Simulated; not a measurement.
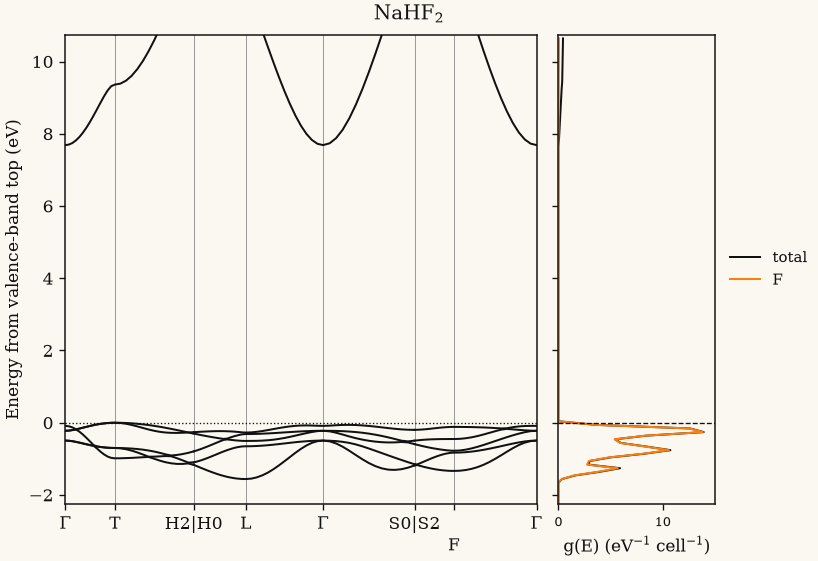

Band structure and density of states. Energies are counted from the top of the valence band. The partial curves are projected on Löwdin-orthogonalised atomic shells.

**What lattice type does the k path imply?**

A rhombohedral lattice: the path Γ–T–H2|H0–L–Γ–S0|S2–F–Γ runs through the special points of its Brillouin zone.

System: NaHF₂, space group R-3m (No. 166), 4 atoms in the cell.

```xyz
4
Lattice="1.7376 1.0032 4.6076 -1.7376 1.0032 4.6076 0.0000 -2.0064 4.6076" Properties=species:S:1:pos:R:3 pbc="T T T"
Na    0.0000    0.0000    0.0000
H     0.0000    0.0000    6.9115
F     0.0000    0.0000    5.7678
F     0.0000    0.0000    8.0551
```

Computed with an electronic-structure code: DFT r2SCAN, scalar-relativistic, plane waves, PAW, no spin polarisation, 9×9×9 k mesh.

**Metal, semiconductor or insulator, and what is the gap?**

The material is gapped. The gap along this path is 7.69 eV and indirect, from the valence-band top at T to the conduction-band bottom at Γ; the smallest direct gap is 7.77 eV, at Γ.

**What are the direct gaps at Γ and T?**

The direct gaps are 7.77 eV at Γ and 9.36 eV at T.

**Where is the tallest peak in the window, and which states make it?**

The tallest peak in the window is at −0.3 eV; by projected weight it is F almost alone.

Time and hardware: the r2SCAN single point behind this (4 atoms in its input) needed 47 s (wall time) on one thread (processor not recorded). The program was a development build.
